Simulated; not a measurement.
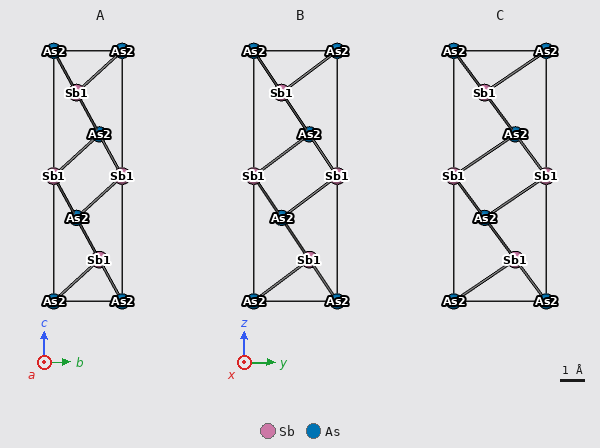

A scan of a crystal of SbAs (R-3m) along one coordinate. x, y and z are the Cartesian axes of the input. Style: ball-and-stick. Shown: the conventional cell (3 times the calculation's cell), repeated 1 × 1 × 1 with one cell outlined, along the a axis. Lengths and directions refer to the drawn axes.

All numbers below come from DFT r2SCAN, scalar-relativistic, plane waves, PAW. Settings: plane-wave cutoff 500 eV; k-point mesh 12 × 12 × 12; occupations gaussian; smearing width 0.15 eV; no spin polarisation. Energies (free energies at the smearing named) are counted from the cell as listed in its source, which wasn't relaxed.

Which coordinate changes from frame to frame?

Answer. The cell is strained along y alone, with the atoms kept at their fractional coordinates. In the frames the strain is −0.15 (A), 0.0375 (B), 0.15 (C). Their energies are 209.3 meV/atom, 17.9 meV/atom, 171.4 meV/atom.

Cost: 5 of the runs behind this (r2SCAN single point; inputs of 2 atoms) needed 49 to 73 s of wall time each (median 64 s), on one thread of Arm Neoverse V1. The hosts were shared with other jobs. The program was a development build.
